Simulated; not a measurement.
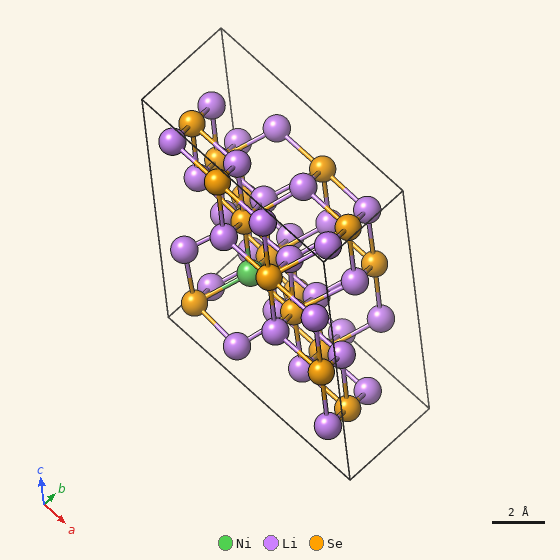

Structure drawing (ball-and-stick), viewed slightly off an axis. The lines enclose the supercell; boundary atoms appear with their images. The host is Li₂Se, in a cell of 48 sites, and the cell carries a charge of +1.

Spot the defect.

Answer. Nickel on a lithium site (a substitutional impurity). It is bonded to four Se in a tetrahedral arrangement at about 2.5 Å.

Method used: unnamed code, DFT PBE, scalar-relativistic, plane waves, PAW. It ran with plane waves up to 420 eV, k-point mesh 2×2×2, Gaussian smearing of 0.01 eV, collinear spins.

Does the defect leave unpaired spin?

Answer. Yes, 2.0 μB in the cell.

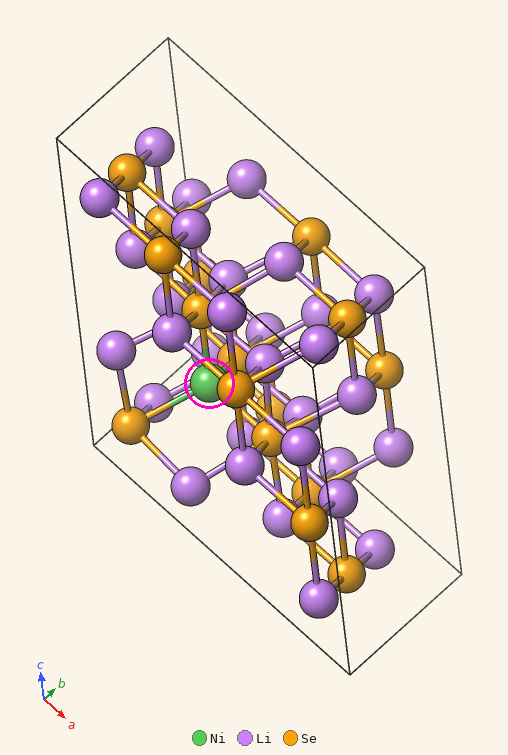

The same cell with a ring at the defect's site.

The atoms were relaxed in the host's cell with DFT PBE, scalar-relativistic, plane waves, PAW.

Run time: the PBE relaxation behind this (48 atoms in its input) took 92 s on 4 threads of AMD EPYC 7B13 (Zen 3), with a peak memory of 3.9 GiB. The machine was shared, so the time is rough. The program was a development build.
